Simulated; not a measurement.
## Al3GaN4: geometry relaxation (part 1 of 2)

- system: Al3GaN4 (Pm, 8 atoms in the cell)
- method: DFT r2SCAN, scalar-relativistic, plane waves, PAW, no spin polarisation

The structure derives from a Materials Project entry. It belongs to a series of runs on one base structure; here: volume × 0.91, shape and atoms relaxed.

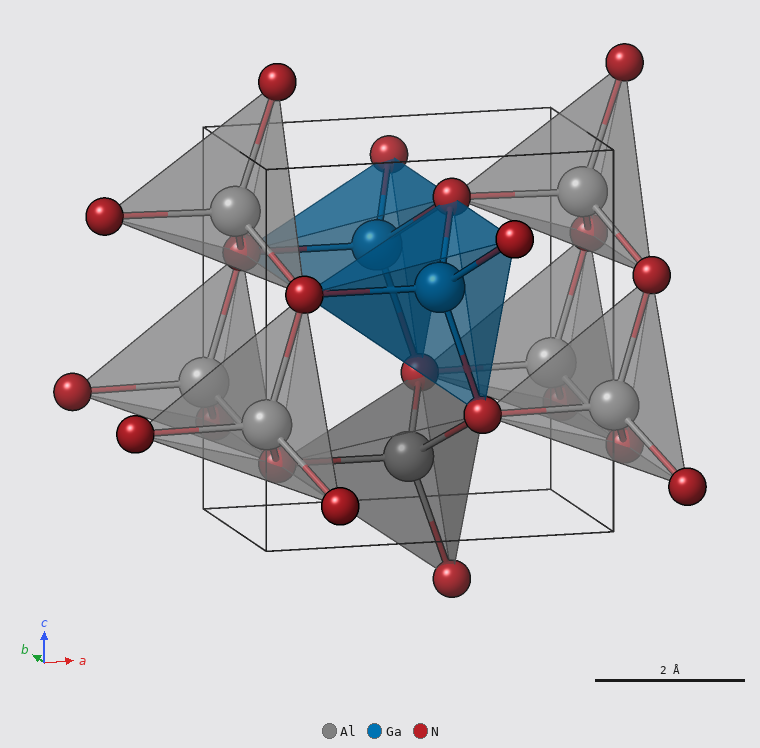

*The input geometry (polyhedral view of the cell of the calculation, seen slightly off an axis; polyhedra are completed across the faces of the cell). An atom can appear more than once, as a periodic image.*

Results in brief

| quantity | value |
| --- | --- |
| outcome | converged |
| space group (tolerance 0.01 Å) | Pm (6) |
| electrons treated | 42 |
| free energy | −6961.2890 eV |
| Fermi energy | 11.216 eV |
| gap on the k-point mesh | 4.95 eV |
| pressure | 23.53 GPa |
| final volume | 77.51 Å³ |
| largest force (length of the vector) at the end | 0.009 eV/Å |
| final cell | a = 4.868 Å, b = 3.033 Å, c = 5.250 Å, α = 90.00°, β = 90.05°, γ = 90.00° |
| hardware | 2 threads of Arm Neoverse V1, 24 GiB of memory available, shared host |
| wall time | 73 s (CPU time 2.4 min) |
| peak memory | 0.57 GiB |

Remarks

The cell is under a pressure of 24 GPa at this level, so it is not at its volume of zero pressure.

Input
```yaml
crystal:
  lattice:
    - [4.8737519451, 0.0, -0.0002630295]
    - [0.0, 3.0310785799, 0.0]
    - [-0.0035293383, 0.0, 5.2470809471]
  atoms:
    - { symbol: Al, position: [0.5005833056, 0.5, 0.1674186715] }
    - { symbol: Al, position: [0.0011838269, 0.5, 0.8350892235] }
    - { symbol: Al, position: [0.0014213722, 0.0, 0.331461632] }
    - { symbol: Ga, position: [0.4994828925, 0.0, 0.6660022498] }
    - { symbol: "N", position: [0.1100159896, 0.0, 0.6662575761] }
    - { symbol: "N", position: [0.1225213027, 0.5, 0.1672684406] }
    - { symbol: "N", position: [0.6251393397, 0.5, 0.8407280767] }
    - { symbol: "N", position: [0.6232509709, 0.0, 0.3257751297] }
basis:
  ecutwfc: 500
kpoints:
  mp_grid: { grid: [6, 8, 4] }
hamiltonian:
  xc: r2scan
scf:
  occupations: { method: gaussian, width: 0.02 }
output:
  forces: true
  stress: true
  eigenvalues: true
  write_density: true
  write_potential: true
  elf: true
  volumetric_format: npy
relax:
  adjacent_minimum: "off"
  f_tol: 0.01
  max_steps: 30
  cell: { stress_tol: 0.1, fix: [volume] }
```

Command:
```bash
dft run input.yaml --threads 2 --pin off --max-ram 5120MiB --backend cpu --events-out ev --progress --plain --runs-dir out
```

Output
```
Engine: dft, aarch64-unknown-linux-gnu
Pseudopotentials: kind: paw
Pseudopotential: Al, paw, valence charge 3, recommended cutoff 500 eV (meta_gga), Al.paw
Pseudopotential: Ga, paw, valence charge 13, recommended cutoff 500 eV (meta_gga), Ga.paw
Pseudopotential: N, paw, valence charge 5, recommended cutoff 500 eV (meta_gga), N.paw
Functional definition: r2SCAN
  parameter k0 = 0.174
  parameter k1 = 0.065
  parameter a1 = 4.9479
  exchange = r2scan_x(k0 = k0, k1 = k1, a1 = a1)
  correlation = r2scan_c
Crystal: 8 atoms, lattice volume = 77.514 Å³
Basis set: ecut = 500 eV, 1957 PW (Γ), exchange–correlation on 144×96×160 points (64 copies of the dense FFT grid, shifted against one another)
Bands: 29, of which v1, the nominal top of the filled ones, is band 21 counted from 1 (20 counted from 0)
Symmetry: 2 space group operations
Space group: Pm (ITA 6), of the structure as read, at distance tolerance 4.3e-5 Å
k-points: 70 of 192 (time reversal used)
Non-local potential: Al, projectors of the file, l = 0: 2, l = 1: 2, l = 2: 1
Non-local potential: Ga, projectors of the file, l = 0: 2, l = 1: 2, l = 2: 3, l = 3: 1
Non-local potential: N, projectors of the file, l = 0: 2, l = 1: 2, l = 2: 1
PAW form: soft (Blöchl's): semilocal exchange-correlation on the pseudo side does not see the compensation charge
PAW frozen core: Al, regenerated for the run's functional (the file was generated under x = pbe(κ = 0.804, μ = 0.2195149727645171), c = pbe(β = 0.06672455060314922))
PAW frozen core: Ga, regenerated for the run's functional (the file was generated under x = pbe(κ = 0.804, μ = 0.2195149727645171), c = pbe(β = 0.06672455060314922))
PAW frozen core: N, regenerated for the run's functional (the file was generated under x = pbe(κ = 0.804, μ = 0.2195149727645171), c = pbe(β = 0.06672455060314922))
PAW one-centre angular grid: Al, 302 points (default); XC on 160 Gauss nodes
PAW one-centre angular grid: Ga, 590 points (default); XC on 160 Gauss nodes
PAW one-centre angular grid: N, 302 points (default); XC on 160 Gauss nodes
Initial density: superposition of atomic densities (neutral atoms: chi_scale 0, normalization atom), corrected by the library's trained network
Initial wavefunctions: pseudopotential atomic-orbital guess
Functional: x = r2scan, c = r2scan; τ floored in thin density (d = 2e-4 eV/Å³)
SCF iter   1: F=—  HF=-6961.007026 eV  |F-HF|=—  |Δ(HF+E_count)|=         —  Δρ=8.48e-3  dr2=4.10e-2  dr2_τ=7.25e-1  ethr=1.77e-3  ⟨swp⟩=7.1  Hψ=10655  notcnv=0  defer=6
preconditioner: auto → Resta (q_TF=auto, 2.463 Å⁻¹)  ε∞=3.7  [insulator: Δε(μ)=4.848 eV  Ē_g=16.585 eV  σ=0.020 eV  W_gap=1.00  n_scr=20 (ndim 8)  ℏωp=27.3 eV  f_vac=0.000  D(μ)=0.00/eV (n_scr^D=0)  ε∞_Penn≈3.7]
SCF iter   2: F=—  HF=-6961.292007 eV  |F-HF|=—  |Δ(HF+E_count)|=   2.85e-1  Δρ=5.37e-3  dr2=1.80e-2  dr2_τ=3.72e-4  ethr=9.77e-5  ⟨swp⟩=3.0  Hψ=4716  notcnv=0  defer=232
SCF iter   3: F=—  HF=-6961.289271 eV  |F-HF|=—  |Δ(HF+E_count)|=   2.74e-3  Δρ=2.74e-3  dr2=2.91e-3  dr2_τ=2.93e-4  ethr=4.28e-5  ⟨swp⟩=2.0  Hψ=3304  notcnv=0  defer=232
SCF iter   4: F=—  HF=-6961.288769 eV  |F-HF|=—  |Δ(HF+E_count)|=   5.03e-4  Δρ=3.41e-4  dr2=7.21e-5  dr2_τ=2.79e-5  ethr=6.94e-6  ⟨swp⟩=2.0  Hψ=3316  notcnv=0  defer=232
SCF iter   5: F=—  HF=-6961.288783 eV  |F-HF|=—  |Δ(HF+E_count)|=   1.47e-5  Δρ=1.28e-4  dr2=1.02e-5  dr2_τ=9.35e-7  ethr=1.72e-7  ⟨swp⟩=2.4  Hψ=3317  notcnv=0  defer=232
SCF iter   6: F=—  HF=-6961.288786 eV  |F-HF|=—  |Δ(HF+E_count)|=   2.34e-6  Δρ=5.21e-5  dr2=2.11e-6  dr2_τ=4.11e-7  ethr=2.43e-8  ⟨swp⟩=2.0  Hψ=3256  notcnv=0  defer=232
SCF iter   7: F=-6961.288785 eV  HF=-6961.288785 eV  |F-HF|=6.04e-9  |Δ(HF+E_count)|=   4.64e-7  Δρ=1.07e-5  dr2=7.37e-8  dr2_τ=8.35e-9  ethr=2.38e-10  ⟨swp⟩=12.3  Hψ=14654  notcnv=0
SCF 1 converged in 7 iterations: F = -6961.288785 eV  dr2 = 7.37e-8
  greatest PAW one-centre occupation: 0.995 electrons in one spin orbital (limit 2), on the Ga atom at site 3 (counted from 0), in its partial waves of l = 2
relax step   1: F+E_penalty+E_count = -6961.28878509 eV  Δ(F+E_penalty+E_count) = +0.000e0 eV  max|allowed force component| = 3.634e-2 eV/Å  Δτ_max = 0.0000 Å  P = +23.555 GPa  Ω = 77.514 Å³  fix = [volume]  reactions: volume +23.555 GPa  (7 SCF iters, dr2 threshold 1.00e-7 eV, accepted)
Basis set: ecut = 500 eV, 1961 PW (Γ), exchange–correlation on 144×96×160 points (64 copies of the dense FFT grid, shifted against one another)
Initial density: handed on by an earlier stage of this run
Initial wavefunctions: those handed on with the density
iter 1 solved again at ethr=3.83e-8 eV; its pass at ethr=3.10e-3 eV (dr2=1.61e-5 eV) is discarded
SCF iter   1: F=—  HF=-6961.288958 eV  |F-HF|=—  |Δ(HF+E_count)|=         —  Δρ=1.70e-4  dr2=1.85e-5  dr2_τ=6.46e-5  ethr=3.83e-8  ⟨swp⟩=2.4  Hψ=10522  notcnv=0
preconditioner: auto → Resta (q_TF=auto, 2.463 Å⁻¹)  ε∞=3.8  [insulator: Δε(μ)=4.945 eV  Ē_g=16.478 eV  σ=0.020 eV  W_gap=1.00  n_scr=20 (ndim 8)  ℏωp=27.3 eV  f_vac=0.000  D(μ)=0.00/eV (n_scr^D=0)  ε∞_Penn≈3.8]
SCF iter   2: F=—  HF=-6961.288959 eV  |F-HF|=—  |Δ(HF+E_count)|=   9.84e-7  Δρ=9.56e-5  dr2=6.16e-6  dr2_τ=1.02e-7  ethr=3.83e-8  ⟨swp⟩=2.4  Hψ=3158  notcnv=0
SCF iter   3: F=—  HF=-6961.288958 eV  |F-HF|=—  |Δ(HF+E_count)|=   8.21e-7  Δρ=2.06e-5  dr2=2.59e-7  dr2_τ=5.48e-8  ethr=1.47e-8  ⟨swp⟩=2.3  Hψ=3118  notcnv=0
SCF iter   4: F=-6961.288958 eV  HF=-6961.288958 eV  |F-HF|=5.02e-9  |Δ(HF+E_count)|=   4.43e-8  Δρ=8.48e-6  dr2=3.75e-8  dr2_τ=2.88e-9  ethr=2.89e-10  ⟨swp⟩=8.4  Hψ=11929  notcnv=0
SCF 2 converged in 4 iterations: F = -6961.288958 eV  dr2 = 3.75e-8
relax step   2: F+E_penalty+E_count = -6961.28895816 eV  Δ(F+E_penalty+E_count) = -1.731e-4 eV  max|allowed force component| = 2.051e-2 eV/Å  Δτ_max = 0.0016 Å  P = +23.538 GPa  Ω = 77.514 Å³  energy of the carried Pulay correction = +6.639e-16 eV  fix = [volume]  reactions: volume +23.538 GPa  (4 SCF iters, dr2 threshold 1.21e-7 eV, accepted)
iter 1 solved again at ethr=2.27e-8 eV; its pass at ethr=3.10e-3 eV (dr2=9.52e-6 eV) is discarded
SCF iter   1: F=—  HF=-6961.289001 eV  |F-HF|=—  |Δ(HF+E_count)|=         —  Δρ=1.40e-4  dr2=1.03e-5  dr2_τ=3.62e-5  ethr=2.27e-8  ⟨swp⟩=2.3  Hψ=10400  notcnv=0
preconditioner: auto → Resta (q_TF=auto, 2.463 Å⁻¹)  ε∞=3.8  [insulator: Δε(μ)=4.946 eV  Ē_g=16.478 eV  σ=0.020 eV  W_gap=1.00  n_scr=20 (ndim 8)  ℏωp=27.3 eV  f_vac=0.000  D(μ)=0.00/eV (n_scr^D=0)  ε∞_Penn≈3.8]
SCF iter   2: F=—  HF=-6961.289002 eV  |F-HF|=—  |Δ(HF+E_count)|=   1.26e-6  Δρ=7.47e-5  dr2=3.13e-6  dr2_τ=5.68e-8  ethr=2.27e-8  ⟨swp⟩=2.5  Hψ=3291  notcnv=0
SCF iter   3: F=—  HF=-6961.289002 eV  |F-HF|=—  |Δ(HF+E_count)|=   1.71e-7  Δρ=1.57e-5  dr2=1.53e-7  dr2_τ=2.62e-8  ethr=7.46e-9  ⟨swp⟩=2.7  Hψ=3449  notcnv=0
SCF iter   4: F=-6961.289002 eV  HF=-6961.289002 eV  |F-HF|=4.73e-11  |Δ(HF+E_count)|=   5.20e-8  Δρ=6.11e-6  dr2=2.15e-8  dr2_τ=3.19e-9  ethr=6.26e-11  ⟨swp⟩=7.6  Hψ=10713  notcnv=0
SCF 3 converged in 4 iterations: F = -6961.289002 eV  dr2 = 2.15e-8
relax step   3: F+E_penalty+E_count = -6961.28900211 eV  Δ(F+E_penalty+E_count) = -4.395e-5 eV  max|allowed force component| = 9.332e-3 eV/Å  Δτ_max = 0.0009 Å  P = +23.527 GPa  Ω = 77.514 Å³  fix = [volume]  reactions: volume +23.527 GPa  (4 SCF iters, dr2 threshold 2.63e-8 eV, accepted)
Initial wavefunctions: pseudopotential atomic-orbital guess (no wavefunctions were taken with the density)
iter 1 solved again at ethr=3.00e-8 eV; its pass at ethr=3.10e-3 eV (dr2=1.26e-5 eV) is discarded
SCF iter   1: F=—  HF=-6961.288995 eV  |F-HF|=—  |Δ(HF+E_count)|=         —  Δρ=1.30e-5  dr2=2.42e-8  dr2_τ=5.27e-9  ethr=3.00e-8  ⟨swp⟩=3.0  Hψ=16269  notcnv=0
SCF iter   2: F=—  HF=-6961.288996 eV  |F-HF|=—  |Δ(HF+E_count)|=   6.69e-7  Δρ=6.62e-6  dr2=6.26e-9  dr2_τ=8.36e-9  ethr=5.76e-11  ⟨swp⟩=2.0  Hψ=3484  notcnv=0
SCF iter   3: F=—  HF=-6961.288996 eV  |F-HF|=—  |Δ(HF+E_count)|=   1.14e-7  Δρ=1.55e-6  dr2=1.06e-9  dr2_τ=3.46e-10  ethr=1.49e-11  ⟨swp⟩=2.6  Hψ=3458  notcnv=0
SCF iter   4: F=-6961.288996 eV  HF=-6961.288996 eV  |F-HF|=6.18e-10  |Δ(HF+E_count)|=   2.94e-9  Δρ=4.96e-7  dr2=4.03e-11  dr2_τ=4.67e-11  ethr=1.00e-12  ⟨swp⟩=6.7  Hψ=9692  notcnv=0
SCF 4 converged in 4 iterations: F = -6961.288996 eV  dr2 = 4.03e-11
relax step   4: F+E_penalty+E_count = -6961.28899623 eV  Δ(F+E_penalty+E_count) = +5.881e-6 eV  max|allowed force component| = 9.418e-3 eV/Å  Δτ_max = 0.0000 Å  P = +23.527 GPa  Ω = 77.514 Å³  fix = [volume]  reactions: volume +23.527 GPa  stress off target by 6.00e-2 GPa on what of the cell is left free  SCF on the basis re-selected at this cell (its energy is not comparable with the rows above)  (4 SCF iters)
```

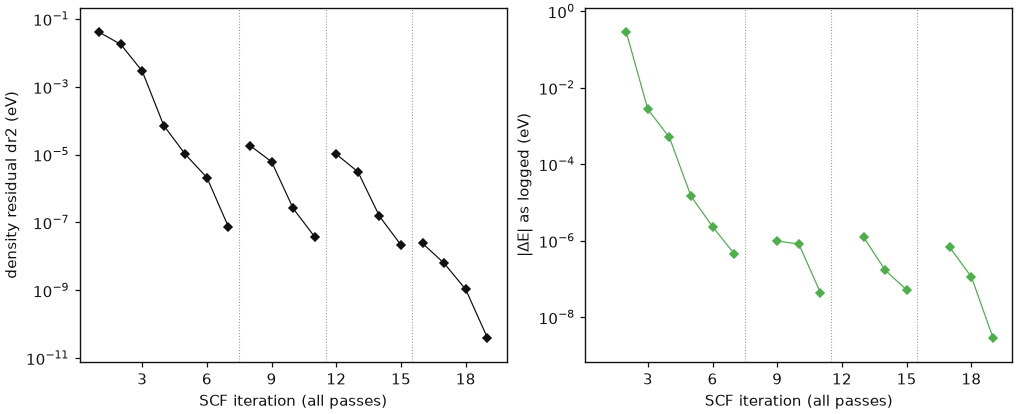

*Convergence of the self-consistent field: density residual dr2 and size of the energy change against the SCF iteration. The dotted lines part the SCF passes of the relaxation: geometry steps, rejected trials and re-solves on a re-selected basis.*

The passes take 7, 4, 4 and 4 iterations.
